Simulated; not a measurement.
## Run report: BaTiO3, geometry relaxation (part 3 of 3)

The same run, continued: BaTiO3 (10 atoms in the cell); DFT with r2SCAN, PAW plane waves, spin-polarised; cutoff 500 eV, 6×6×3 k-mesh, Fermi–Dirac smearing, collinear spins. The structure derives from an entry of the Crystallography Open Database.

Geometry of the input (Å; fractional positions):
```
3.9915  0.0000  0.0000
0.0000  3.9915  0.0000
0.0000  0.0000  8.0192
Ba 0.0000  0.0000  0.0000
Ba 0.0000  0.0000  0.5000
Ti 0.5000  0.5000  0.2500
Ti 0.5000  0.5000  0.7500
O  0.5000  0.5000  0.0000
O  0.5000  0.5000  0.5000
O  0.5000  0.0000  0.2500
O  0.5000  0.0000  0.7500
O  0.0000  0.5000  0.2500
O  0.0000  0.5000  0.7500
```

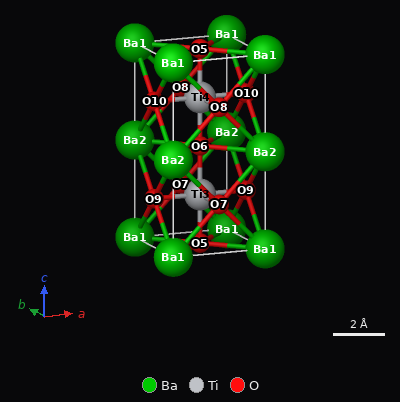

Fig. 1: The geometry at step 4 of the log (ball-and-stick view of the cell of the calculation, seen slightly off an axis; atoms are numbered from 1 in the order of the input).

## Output, continued
```
  k-point 1 ↑: bands = ["-48.2503", "-48.2497", "-23.4617", "-23.4285", "-23.4112", "-23.4112", "-23.4099", "-23.4099", "-14.7186", "-14.6384", "-7.6256", "-7.4623", "-6.8127", "-6.7961", "-6.7748", "-6.5655", "0.5053", "0.5053", "0.5740", "0.6052", "0.6052", "0.8048", "6.7434", "7.6791", "7.7983", "7.7983", "8.0699", "8.0699", "8.6654", "8.6922", "8.6922", "8.8767", "8.9989", "8.9989", "9.0450", "9.7410", "9.8882", "9.8882", "10.1865", "10.1865", "12.7262", "12.7917", "13.2146", "13.2146", "14.0877", "14.0877", "14.9475", "14.9511", "15.6859", "16.7261", "16.7403", "16.7693"]
  k-point 2 ↑: bands = ["-48.2503", "-48.2492", "-23.4772", "-23.4285", "-23.4256", "-23.4112", "-23.4112", "-23.4087", "-14.7186", "-14.5733", "-7.5942", "-7.4623", "-6.8127", "-6.7748", "-6.7571", "-6.4930", "0.5053", "0.5053", "0.5740", "0.5845", "0.7161", "0.7813", "6.2475", "7.4599", "7.4831", "7.6423", "7.6791", "8.0699", "8.0699", "8.3760", "8.7979", "8.9989", "8.9989", "9.0450", "9.3978", "9.4394", "9.6070", "9.7410", "10.1865", "10.1865", "12.7262", "13.2146", "13.2146", "13.3011", "14.4916", "14.5430", "14.9475", "15.4264", "15.6859", "16.7261", "16.7693", "17.5313"]
  k-point 19 ↓: bands = ["-48.2481", "-48.2475", "-23.4733", "-23.4733", "-23.4718", "-23.4718", "-23.4551", "-23.4231", "-14.4804", "-14.4405", "-6.9989", "-6.6859", "-6.6474", "-6.6474", "-6.5636", "-6.5636", "-0.1638", "-0.1638", "-0.0787", "0.2114", "0.2114", "0.5328", "5.9892", "6.0210", "6.4041", "6.4127", "6.8185", "6.8384", "7.7235", "7.8772", "7.8772", "7.9898", "8.0754", "8.0754", "9.7604", "9.7604", "10.1741", "10.1741", "10.4180", "10.4438", "14.6700", "14.6700", "15.0206", "15.0206", "15.0281", "15.1561", "16.7332", "17.9938", "18.6931", "18.7967", "18.7967", "18.9825"]
--- Relaxed structure (5 steps of the walk, 5 accepted, 1 SCFs on fresh bases) ---
  F+E_penalty+E_count = -20367.53641625 eV   max|allowed force component| = 1.919e-29 eV/Å   (the final SCF, on the basis selected at the relaxed cell)
  cell:  # Å, volume = 124.1409 Å³
    - [3.9593936499777147, -3.088372874475258e-34, 2.861812702216455e-35]
    - [-3.088372874475258e-34, 3.9593936499777147, 3.028751776512415e-34]
    - [5.749669204343593e-35, 6.08506657459697e-34, 7.9187690872403955]
  atoms:
    - { symbol: Ba, position: [2.2277839366204266e-33, -6.467270752156839e-36, -2.0639050320465269e-35] }
    - { symbol: Ba, position: [2.2320247699005297e-33, -5.05365965878921e-36, 0.49999999999999994] }
    - { symbol: Ti, position: [0.5, 0.5, 0.24999999999999997] }
    - { symbol: Ti, position: [0.5, 0.5, 0.75] }
    - { symbol: O, position: [0.5, 0.5, 3.377299143348862e-36] }
    - { symbol: O, position: [0.5, 0.5, 0.49999999999999994] }
    - { symbol: O, position: [0.5, -3.693058981422889e-36, 0.24999999999999997] }
    - { symbol: O, position: [0.5, -3.316096023191544e-36, 0.75] }
    - { symbol: O, position: [-1.2312517282954593e-33, 0.5, 0.24999999999999997] }
    - { symbol: O, position: [-1.233277904195953e-33, 0.5, 0.75] }
--- Löwdin populations: 10 sites ---
  site symbol       q [e]    m [muB]
     0     Ba      8.2119     0.0000
     1     Ba      8.2119     0.0000
     2     Ti     10.6955     0.0000
     3     Ti     10.6955     0.0000
     4      O      6.9164     0.0000
     5      O      6.9164     0.0000
     6      O      6.9164     0.0000
     7      O      6.9164     0.0000
     8      O      6.9164     0.0000
     9      O      6.9164     0.0000
  spilling = 0.008581 (of n_electrons = 80.000000)
--- Bader charges: 10 sites ---
  site symbol  charge [e]  shift [e]    m [muB]
     0     Ba      1.5673     0.0000     0.0000
     1     Ba      1.5673     0.0000     0.0000
     2     Ti      2.3211     0.0029     0.0000
     3     Ti      2.3211     0.0029     0.0000
     4      O     -1.2962     0.0010     0.0000
     5      O     -1.2962     0.0010     0.0000
     6      O     -1.2961     0.0010     0.0000
     7      O     -1.2961     0.0010     0.0000
     8      O     -1.2961     0.0010     0.0000
     9      O     -1.2961     0.0010     0.0000
  estimated error of the sums over rays = 4.5e-4 e
```

## Trajectory as extended XYZ (Å, eV, eV/Å), 6 frames, from step=1 to step=6
```
10
Lattice="3.9915 0.0000 0.0000 0.0000 3.9915 0.0000 0.0000 0.0000 8.0192" Properties=species:S:1:pos:R:3:forces:R:3 step=1 energy=-20367.58504 pressure_GPa=-0.46
Ba    0.0000    0.0000    0.0000    0.0000   0.0000   0.0000
Ba    0.0000    0.0000    4.0096    0.0000   0.0000   0.0000
Ti    1.9957    1.9957    2.0048    0.0000   0.0000   0.0000
Ti    1.9957    1.9957    6.0144    0.0000   0.0000   0.0000
O     1.9957    1.9957    0.0000    0.0000   0.0000   0.0000
O     1.9957    1.9957    4.0096    0.0000   0.0000   0.0000
O     1.9957    0.0000    2.0048    0.0000   0.0000   0.0000
O     1.9957    0.0000    6.0144    0.0000   0.0000   0.0000
O     0.0000    1.9957    2.0048    0.0000   0.0000   0.0000
O     0.0000    1.9957    6.0144    0.0000   0.0000   0.0000
10
Lattice="3.9493 0.0000 0.0000 0.0000 3.9493 0.0000 0.0000 0.0000 7.9163" Properties=species:S:1:pos:R:3:forces:R:3 step=2 energy=-20367.51471 pressure_GPa=6.11
Ba    0.0000    0.0000    0.0000    0.0000   0.0000   0.0000
Ba    0.0000    0.0000    3.9582    0.0000   0.0000   0.0000
Ti    1.9747    1.9747    1.9791    0.0000   0.0000   0.0000
Ti    1.9747    1.9747    5.9373    0.0000   0.0000   0.0000
O     1.9747    1.9747    0.0000    0.0000   0.0000   0.0000
O     1.9747    1.9747    3.9582    0.0000   0.0000   0.0000
O     1.9747    0.0000    1.9791    0.0000   0.0000   0.0000
O     1.9747    0.0000    5.9373    0.0000   0.0000   0.0000
O     0.0000    1.9747    1.9791    0.0000   0.0000   0.0000
O     0.0000    1.9747    5.9373    0.0000   0.0000   0.0000
10
Lattice="3.9576 0.0000 0.0000 0.0000 3.9576 0.0000 0.0000 0.0000 7.9274" Properties=species:S:1:pos:R:3:forces:R:3 step=3 energy=-20367.53848 pressure_GPa=4.96
Ba    0.0000    0.0000    0.0000    0.0000   0.0000   0.0000
Ba    0.0000    0.0000    3.9637    0.0000   0.0000   0.0000
Ti    1.9788    1.9788    1.9819    0.0000   0.0000   0.0000
Ti    1.9788    1.9788    5.9456    0.0000   0.0000   0.0000
O     1.9788    1.9788    0.0000    0.0000   0.0000   0.0000
O     1.9788    1.9788    3.9637    0.0000   0.0000   0.0000
O     1.9788    0.0000    1.9819    0.0000   0.0000   0.0000
O     1.9788    0.0000    5.9456    0.0000   0.0000   0.0000
O     0.0000    1.9788    1.9819    0.0000   0.0000   0.0000
O     0.0000    1.9788    5.9456    0.0000   0.0000   0.0000
10
Lattice="3.9583 0.0000 0.0000 0.0000 3.9583 0.0000 0.0000 0.0000 7.9237" Properties=species:S:1:pos:R:3:forces:R:3 step=4 energy=-20367.53821 pressure_GPa=4.98
Ba    0.0000    0.0000    0.0000    0.0000   0.0000   0.0000
Ba    0.0000    0.0000    3.9619    0.0000   0.0000   0.0000
Ti    1.9792    1.9792    1.9809    0.0000   0.0000   0.0000
Ti    1.9792    1.9792    5.9428    0.0000   0.0000   0.0000
O     1.9792    1.9792    0.0000    0.0000   0.0000   0.0000
O     1.9792    1.9792    3.9619    0.0000   0.0000   0.0000
O     1.9792    0.0000    1.9809    0.0000   0.0000   0.0000
O     1.9792    0.0000    5.9428    0.0000   0.0000   0.0000
O     0.0000    1.9792    1.9809    0.0000   0.0000   0.0000
O     0.0000    1.9792    5.9428    0.0000   0.0000   0.0000
10
Lattice="3.9594 0.0000 0.0000 0.0000 3.9594 0.0000 0.0000 0.0000 7.9188" Properties=species:S:1:pos:R:3:forces:R:3 step=5 energy=-20367.53793 pressure_GPa=5.00
Ba    0.0000    0.0000    0.0000    0.0000   0.0000   0.0000
Ba    0.0000    0.0000    3.9594    0.0000   0.0000   0.0000
Ti    1.9797    1.9797    1.9797    0.0000   0.0000   0.0000
Ti    1.9797    1.9797    5.9391    0.0000   0.0000   0.0000
O     1.9797    1.9797    0.0000    0.0000   0.0000   0.0000
O     1.9797    1.9797    3.9594    0.0000   0.0000   0.0000
O     1.9797    0.0000    1.9797    0.0000   0.0000   0.0000
O     1.9797    0.0000    5.9391    0.0000   0.0000   0.0000
O     0.0000    1.9797    1.9797    0.0000   0.0000   0.0000
O     0.0000    1.9797    5.9391    0.0000   0.0000   0.0000
10
Lattice="3.9594 0.0000 0.0000 0.0000 3.9594 0.0000 0.0000 0.0000 7.9188" Properties=species:S:1:pos:R:3:forces:R:3 step=6 energy=-20367.53642 pressure_GPa=5.01
Ba    0.0000    0.0000    0.0000    0.0000   0.0000   0.0000
Ba    0.0000    0.0000    3.9594    0.0000   0.0000   0.0000
Ti    1.9797    1.9797    1.9797    0.0000   0.0000   0.0000
Ti    1.9797    1.9797    5.9391    0.0000   0.0000   0.0000
O     1.9797    1.9797    0.0000    0.0000   0.0000   0.0000
O     1.9797    1.9797    3.9594    0.0000   0.0000   0.0000
O     1.9797    0.0000    1.9797    0.0000   0.0000   0.0000
O     1.9797    0.0000    5.9391    0.0000   0.0000   0.0000
O     0.0000    1.9797    1.9797    0.0000   0.0000   0.0000
O     0.0000    1.9797    5.9391    0.0000   0.0000   0.0000
```

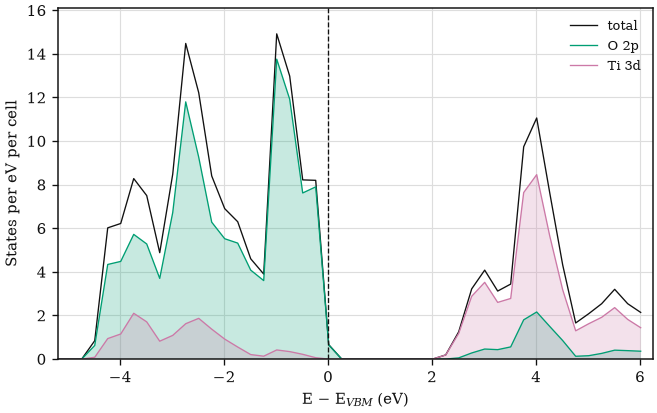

Fig. 2: Density of states (projected on Löwdin-orthogonalised atomic shells), with energies from the valence-band top. There is a gap of 2.24 eV on the k-point mesh.

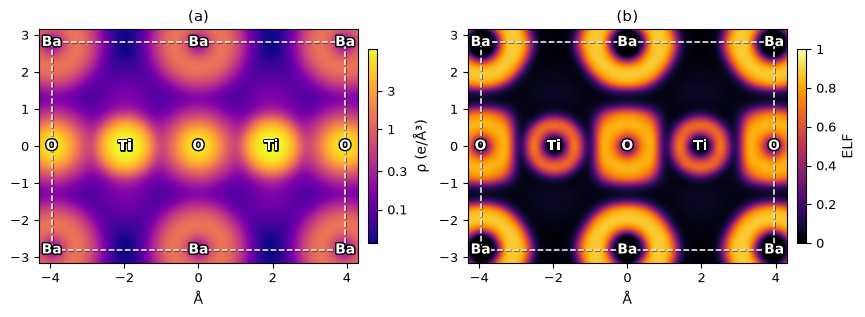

Fig. 3: (a) valence charge density (pseudo); (b) ELF on the (110) plane of the calculation cell. Atoms in the plane: Ba, Ti and O. Ti–O (1.98 Å): ρ at the midpoint is about 0.66 e/Å³; the ELF is about 0.20 at the midpoint. Away from the nuclei the density in this plane falls to 0.04 e/Å³ at its lowest. The strong features right at Ba and Ti lie inside the PAW spheres (semicore, d or f shells) and say nothing about bonding. The fields are those of the smooth PAW valence density.

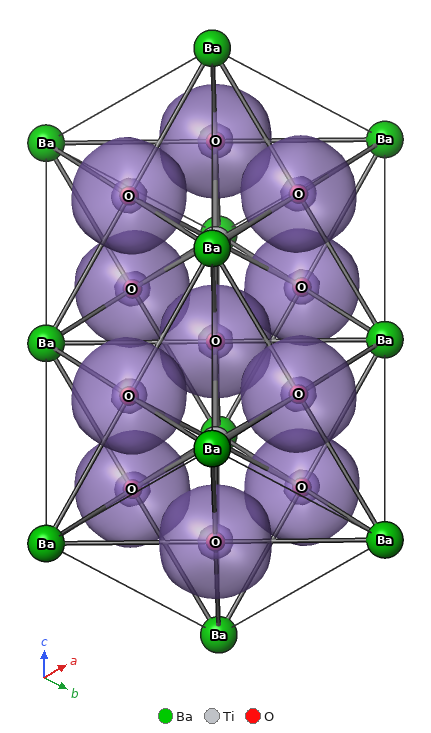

Fig. 4: Isosurface of the ELF at 0.6 (purple), seen at an oblique angle. Only the valence region is drawn (cores and ρ < 0.01 e/Å³ removed). Sticks mark near contacts. The outline is the calculation cell. Values along some short contacts: Ti–O (1.98 Å): the ELF is about 0.20 at the midpoint. Ba–O (2.80 Å): the ELF is about 0.10 at the midpoint, as expected for a contact without a shared pair.

## Results in brief

```json
{"quantity": "outcome", "value": "converged"}
{"quantity": "space group (tolerance 0.01 Å)", "value": "P4/mmm (123) → Pm-3m (221)"}
{"quantity": "electrons treated", "value": "80"}
{"quantity": "free energy", "value": "−20367.5364 eV"}
{"quantity": "Fermi energy", "value": "11.617 eV"}
{"quantity": "net moment of the cell", "value": "0.00 μB"}
{"quantity": "integrated absolute moment", "value": "0.00 μB"}
{"quantity": "pressure", "value": "5.01 GPa"}
{"quantity": "final volume", "value": "124.14 Å³"}
{"quantity": "electronic character", "value": "gap of 2.24 eV"}
{"quantity": "largest force (length of the vector) at the end", "value": "under 0.001 eV/Å"}
{"quantity": "final cell", "value": "a = 3.959 Å, b = 3.959 Å, c = 7.919 Å, α = 90.00°, β = 90.00°, γ = 90.00°"}
{"quantity": "wall time", "value": "1.7 min (CPU time 3.5 min)"}
{"quantity": "peak memory", "value": "0.81 GiB"}
```

Warnings of the run: spin is on but no starting moments are given. The cell was relaxed to the target pressure of the input; what is minimised is then the enthalpy E + pV.

Hardware used: 2 threads of Arm Neoverse V1. The host was shared with other jobs. The program was a development build.
